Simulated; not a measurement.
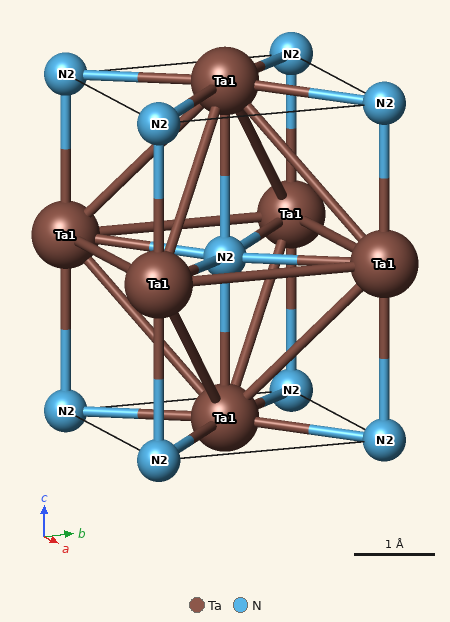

The structure (ball-and-stick view of the cell 2 times as large as that of the calculation, set on its symmetry axes, seen slightly off an axis; atoms are numbered from 1 in the order of the input). An atom can appear more than once, as a periodic image. Near neighbours in the periodic cell (some may lie outside the picture): Ta has 6 N at 2.08 to 2.28 Å and 12 Ta at 3.08 Å; N has 6 Ta at 2.08 to 2.28 Å.

**What a change does: single-point calculation on TaN**

System: TaN (2 atoms in the cell).
Method of run A: DFT r2SCAN, scalar-relativistic, plane waves, PAW, no spin polarisation.

The structure derives from an entry of the Crystallography Open Database. Text and figures count atoms from 1; the logs count them from 0 in places.

### Input, run A
```yaml
crystal:
  lattice:
    - [0.0, 2.179, 2.179]
    - [2.179, 0.0, 2.179]
    - [2.179, 2.179, 0.0]
  atoms:
    - { symbol: Ta, position: [0.4770536944, 0.4770536944, 0.5229463056] }
    - { symbol: "N", position: [0.0, 0.0, 0.0] }
basis:
  ecutwfc: 500
kpoints:
  mp_grid: { grid: [18, 18, 18] }
hamiltonian:
  xc: r2scan
scf:
  occupations: { method: gaussian, width: 0.15 }
output:
  forces: true
  stress: true
  eigenvalues: true
```

Command:
```bash
dft run input.yaml --threads 1 --pin off --max-ram 2560MiB --backend cpu --events-out ev --progress --plain --runs-dir out
```

Hardware: 1 thread of Intel Xeon @ 2.70GHz, 189 GiB of memory available, shared host.

### Output, shortened to warnings, some set-up lines, iterations and results (run A)
```
Basis set: ecut = 500 eV, 531 PW (Γ), exchange–correlation on 96×96×96 points (64 copies of the dense FFT grid, shifted against one another)
Symmetry: 8 space group operations
k-points: 480 of 5832 (time reversal used)
Initial density: superposition of atomic densities (neutral atoms: chi_scale 0, normalization atom), corrected by the library's trained network
[...]
SCF iter   1: F=—  HF=-10330.921767 eV  |F-HF|=—  |Δ(HF+E_count)|=         —  Δρ=7.42e-3  dr2=3.32e-3  dr2_τ=1.45e-1  ethr=1.77e-3  ⟨swp⟩=5.6  Hψ=33925  notcnv=0
SCF iter   2: F=—  HF=-10330.997436 eV  |F-HF|=—  |Δ(HF+E_count)|=   7.57e-2  Δρ=6.15e-3  dr2=5.00e-3  dr2_τ=3.67e-4  ethr=1.85e-5  ⟨swp⟩=2.0  Hψ=14720  notcnv=0  defer=12
SCF iter   3: F=—  HF=-10330.997849 eV  |F-HF|=—  |Δ(HF+E_count)|=   4.13e-4  Δρ=3.58e-3  dr2=9.15e-4  dr2_τ=2.31e-4  ethr=1.85e-5  ⟨swp⟩=2.0  Hψ=8581  notcnv=0  defer=12
SCF iter   4: F=—  HF=-10330.998462 eV  |F-HF|=—  |Δ(HF+E_count)|=   6.13e-4  Δρ=2.37e-3  dr2=1.20e-3  dr2_τ=8.37e-5  ethr=5.09e-6  ⟨swp⟩=3.0  Hψ=10747  notcnv=0  defer=12
SCF iter   5: F=—  HF=-10330.998233 eV  |F-HF|=—  |Δ(HF+E_count)|=   2.29e-4  Δρ=1.40e-4  dr2=2.25e-6  dr2_τ=3.55e-7  ethr=5.09e-6  ⟨swp⟩=2.0  Hψ=8424  notcnv=0  defer=12
SCF iter   6: F=—  HF=-10330.998235 eV  |F-HF|=—  |Δ(HF+E_count)|=   1.52e-6  Δρ=6.07e-5  dr2=8.87e-7  dr2_τ=6.62e-8  ethr=1.25e-8  ⟨swp⟩=2.2  Hψ=10917  notcnv=0  defer=12
SCF iter   7: F=—  HF=-10330.998235 eV  |F-HF|=—  |Δ(HF+E_count)|=   1.65e-8  Δρ=3.19e-5  dr2=2.42e-7  dr2_τ=6.30e-9  ethr=4.93e-9  ⟨swp⟩=2.0  Hψ=8445  notcnv=0  defer=12
SCF iter   8: F=-10330.998235 eV  HF=-10330.998235 eV  |F-HF|=2.68e-8  |Δ(HF+E_count)|=   9.47e-9  Δρ=1.53e-5  dr2=5.20e-8  dr2_τ=1.93e-9  ethr=5.56e-10  ⟨swp⟩=4.8  Hψ=20829  …
SCF 1 converged in 8 iterations: F = -10330.998235 eV  dr2 = 5.20e-8
SCF converged after 8 iterations
Free energy (F): -10330.998235 eV
Harris-Foulkes:  -10330.998235 eV  (|F-HF|=2.68e-8)
Internal energy: -10330.989725 eV  (E = F + TS)
E sigma→0 (E₀):  -10330.993980 eV
Entropy (-TS):   -0.008509 eV (-4.255 meV/atom)
Fermi energy:    22.404461 eV
--- Per-component energies (eV) ---
  E_band       = -49.484224
  E_kinetic    = 505.477792
  E_local      = -568.002479  (includes V_loc(G=0)·N_el)
  E_nonlocal   = 60.274618
  E_hartree    = 193.824728
  E_xc         = -266.503854
  E_vxc        = -309.725792  (∫ρ·V_xc dr)
  E_paw        = -8552.707973  (= ΣΔE_a)
  E_vpaw       = -141.170652  (= ΣTr[D̂ρ^β])
  E_aug_tail   = 0.000086  (compensation charges beyond the density's cutoff)
  E_vtau       = 16.014816  (kinetic-family band-sum trace: ∫τ·v_τ [+ j·A + Jᵃ·Aᵃ] dr)
  E_ewald      = -1702.566799
  E_core_change = -0.785845  (= ΣΔE_core)
  E_smearing   = -0.008509  (= −TS)
  E_closure    = 0.000000  (closes the sum)
  Σ components = -10330.998235   (vs F -10330.998235, Δ=0.00e0)
--- Forces (eV/Å), atoms counted from 1 ---
  atom   1  Ta     0.00000000    -0.00000000     0.94730531
  atom   2  N      0.00000000     0.00000000    -0.94737087
  max |Σ_I F_I| component: 6.56e-5 eV/Å
--- Stress (GPa, compression-positive) ---
        9.818439       0.000000       0.000000
        0.000000       9.818439       0.000000
        0.000000      -0.000000      15.110598
  P = ⅓ Tr σ = 11.5825 GPa (115.825 kbar)
```

The input of run B differs as follows (lines with − go, lines with + come):
```diff
-    - { symbol: Ta, position: [0.4770536944, 0.4770536944, 0.5229463056] }
+    - { symbol: Ta, position: [0.4885268472, 0.4885268472, 0.5114731528] }
```

How does run B compare with run A?

With the same functional and potentials, run B lies 17.3 meV per atom lower. The pressure goes from 11.58 to 10.23 GPa. The largest force goes from 0.947 to 0.447 eV/Å. The number of SCF iterations is the same.

### Output, shortened to warnings, some set-up lines, iterations and results (run B)
```
Basis set: ecut = 500 eV, 531 PW (Γ), exchange–correlation on 96×96×96 points (64 copies of the dense FFT grid, shifted against one another)
Symmetry: 8 space group operations
k-points: 480 of 5832 (time reversal used)
Initial density: superposition of atomic densities (neutral atoms: chi_scale 0, normalization atom), corrected by the library's trained network
[...]
SCF iter   1: F=—  HF=-10330.956005 eV  |F-HF|=—  |Δ(HF+E_count)|=         —  Δρ=7.33e-3  dr2=3.39e-3  dr2_τ=1.45e-1  ethr=1.77e-3  ⟨swp⟩=5.6  Hψ=78291  notcnv=0  defer=82
SCF iter   2: F=—  HF=-10331.031981 eV  |F-HF|=—  |Δ(HF+E_count)|=   7.60e-2  Δρ=6.22e-3  dr2=5.13e-3  dr2_τ=3.31e-4  ethr=1.88e-5  ⟨swp⟩=2.0  Hψ=18485  notcnv=0  defer=1193
SCF iter   3: F=—  HF=-10331.032209 eV  |F-HF|=—  |Δ(HF+E_count)|=   2.27e-4  Δρ=3.75e-3  dr2=9.23e-4  dr2_τ=1.67e-4  ethr=1.88e-5  ⟨swp⟩=2.2  Hψ=8908  notcnv=0  defer=1193
SCF iter   4: F=—  HF=-10331.032887 eV  |F-HF|=—  |Δ(HF+E_count)|=   6.78e-4  Δρ=1.61e-3  dr2=5.39e-4  dr2_τ=4.60e-5  ethr=5.13e-6  ⟨swp⟩=2.1  Hψ=9652  notcnv=0  defer=1193
SCF iter   5: F=—  HF=-10331.032801 eV  |F-HF|=—  |Δ(HF+E_count)|=   8.60e-5  Δρ=9.09e-4  dr2=1.92e-4  dr2_τ=5.41e-6  ethr=2.99e-6  ⟨swp⟩=1.0  Hψ=6945  notcnv=0  defer=1193
SCF iter   6: F=—  HF=-10331.032766 eV  |F-HF|=—  |Δ(HF+E_count)|=   3.46e-5  Δρ=3.35e-4  dr2=2.63e-5  dr2_τ=7.98e-7  ethr=1.07e-6  ⟨swp⟩=1.3  Hψ=7425  notcnv=0  defer=1193
SCF iter   7: F=—  HF=-10331.032763 eV  |F-HF|=—  |Δ(HF+E_count)|=   3.35e-6  Δρ=8.18e-5  dr2=1.50e-6  dr2_τ=4.89e-8  ethr=1.46e-7  ⟨swp⟩=2.1  Hψ=8782  notcnv=0  defer=1193
SCF iter   8: F=-10331.032763 eV  HF=-10331.032763 eV  |F-HF|=3.32e-8  |Δ(HF+E_count)|=   1.02e-7  Δρ=1.75e-5  dr2=6.54e-8  dr2_τ=3.08e-9  ethr=5.56e-10  ⟨swp⟩=7.8  Hψ=39668  …
SCF 1 converged in 8 iterations: F = -10331.032763 eV  dr2 = 6.54e-8
SCF converged after 8 iterations
Free energy (F): -10331.032763 eV
Harris-Foulkes:  -10331.032763 eV  (|F-HF|=3.32e-8)
Internal energy: -10331.023772 eV  (E = F + TS)
E sigma→0 (E₀):  -10331.028267 eV
Entropy (-TS):   -0.008991 eV (-4.496 meV/atom)
Fermi energy:    22.422090 eV
--- Per-component energies (eV) ---
  E_band       = -49.481632
  E_kinetic    = 505.275185
  E_local      = -566.387950  (includes V_loc(G=0)·N_el)
  E_nonlocal   = 60.166962
  E_hartree    = 193.110308
  E_xc         = -266.464021
  E_vxc        = -309.654235  (∫ρ·V_xc dr)
  E_paw        = -8552.655187  (= ΣΔE_a)
  E_vpaw       = -141.106415  (= ΣTr[D̂ρ^β])
  E_aug_tail   = 0.000081  (compensation charges beyond the density's cutoff)
  E_vtau       = 16.001880  (kinetic-family band-sum trace: ∫τ·v_τ [+ j·A + Jᵃ·Aᵃ] dr)
  E_ewald      = -1703.283306
  E_core_change = -0.785845  (= ΣΔE_core)
  E_smearing   = -0.008991  (= −TS)
  E_closure    = 0.000000  (closes the sum)
  Σ components = -10331.032763   (vs F -10331.032763, Δ=0.00e0)
--- Forces (eV/Å), atoms counted from 1 ---
  atom   1  Ta     0.00000000     0.00000000     0.44709730
  atom   2  N      0.00000000     0.00000000    -0.44707618
  max |Σ_I F_I| component: 2.11e-5 eV/Å
--- Stress (GPa, compression-positive) ---
        9.786081       0.000000       0.000000
        0.000000       9.786081       0.000000
        0.000000       0.000000      11.125748
  P = ⅓ Tr σ = 10.2326 GPa (102.326 kbar)
```

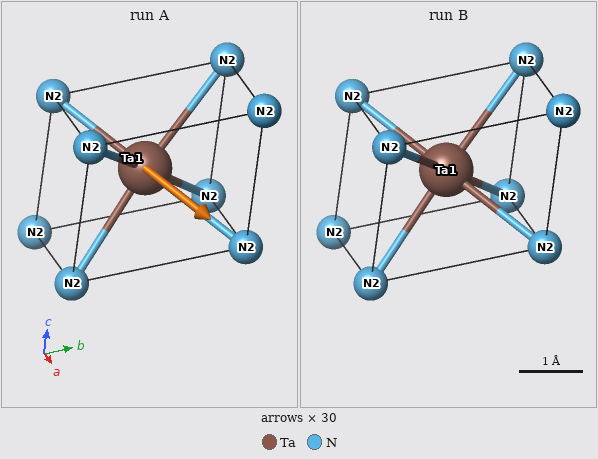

The two input geometries at one scale (ball-and-stick view of the cell of the calculation, seen slightly off an axis). The orange arrows on the first give the shifts of the atoms relative to the cell, magnified 30 times. The largest move is that of Ta1, 0.050 Å. N stays in place. The lattice vectors keep their values. Among the contacts that change: Ta1–N2 2.079 → 2.129 Å.

### The two runs side by side

| quantity | run A | run B |
| --- | --- | --- |
| outcome | converged | converged |
| free energy per atom (eV) | −5165.4991 | −5165.5164 |
| energy per atom, smearing taken to zero (eV) | −5165.4970 | −5165.5141 |
| gap on the mesh (eV) | 0.00 | 0.00 |
| pressure (GPa) | 11.58 | 10.23 |
| largest force (eV/Å) | 0.947 | 0.447 |
| SCF iterations | 8 | 8 |
| irreducible k-points | 480 | 480 |
| plane waves at Γ | 531 | 531 |
| wall time (shared host) | 36 s | 39 s |

For both runs: Spin–orbit coupling is left out, which matters for Ta. For run A: The cell is under a pressure of 11.6 GPa at this level, so it is not at its volume of zero pressure. For run B: The cell is under a pressure of 10.2 GPa at this level, so it is not at its volume of zero pressure.
